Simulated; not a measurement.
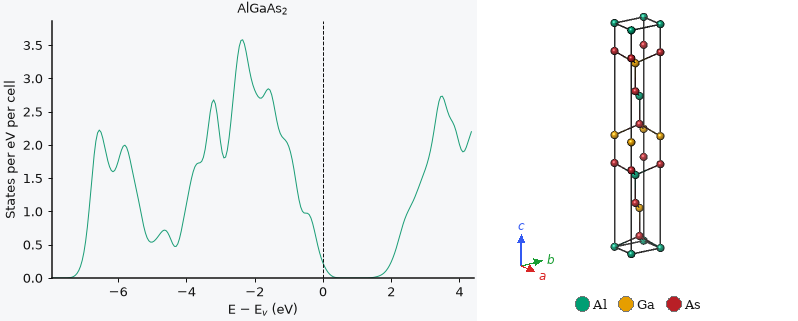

Density of states, beside the structure. Energies are counted from the top of the valence band. The curve is built from the levels of the k mesh with Gaussians 0.4 eV wide, which also blur the band edges.

Input of the run:

```
crystal:
  lattice:
    - [2.0065680409, 1.1584925986, 6.546190358]
    - [-2.0065680409, 1.1584925986, 6.546190358]
    - [0.0, -2.3169851971, 6.546190358]
  atoms:
    - { symbol: Al, position: [0.9996710076, 0.9996710076, 0.9996710076] }
    - { symbol: Ga, position: [0.5001871401, 0.5001871401, 0.5001871401] }
    - { symbol: As, position: [0.1248638769, 0.1248638769, 0.1248638769] }
    - { symbol: As, position: [0.6252789755, 0.6252789755, 0.6252789755] }
kpoints:
  mp_grid: { grid: [6, 6, 6] }
  band_path:
    path:
      - [0.0, 0.0, 0.0]
      - [-0.5, -0.5, -0.5]
      - [-0.5, -0.1875460663, -0.8124539337]
      - [-0.1875460663, 0.1875460663, -0.5]
      - [0.0, 0.0, -0.5]
      - [0.0, 0.3437730332, -0.3437730332]
      - [-0.3437730332, 0.0, -0.6562269668]
      - [-0.5, 0.0, -0.5]
    npoints: 1
hamiltonian:
  xc: hse06
scf:
  occupations: { method: fixed }
  n_extra_bands: 5
output:
  forces: true
  stress: true
  eigenvalues: true
```

Launched with:
```bash
dft run input.yaml --threads 4 --pin off --max-ram 4608MiB --backend cpu --events-out ev --progress --plain --runs-dir out
```

Is there a gap at the Fermi level, and how wide?

Answer. There is a gap; over the k points computed it is 1.72 eV (direct among those points).

Where is the tallest peak of the filled states in the window?

Answer. Within the window shown, the tallest peak of the filled states lies 2.3 eV under the valence-band top, at about 3.6 states per eV and cell.

How wide is the upper valence band?

Answer. The upper group of valence states starts about 7.0 eV under the valence-band top, with a gap beneath it; it holds about 12 electrons a cell.

Run time: the HSE06 single point behind this (4 atoms in its input) took 2.9 min of wall time on 4 threads of Arm Neoverse V2. The host was shared, so the time is rough. The program was a development build.
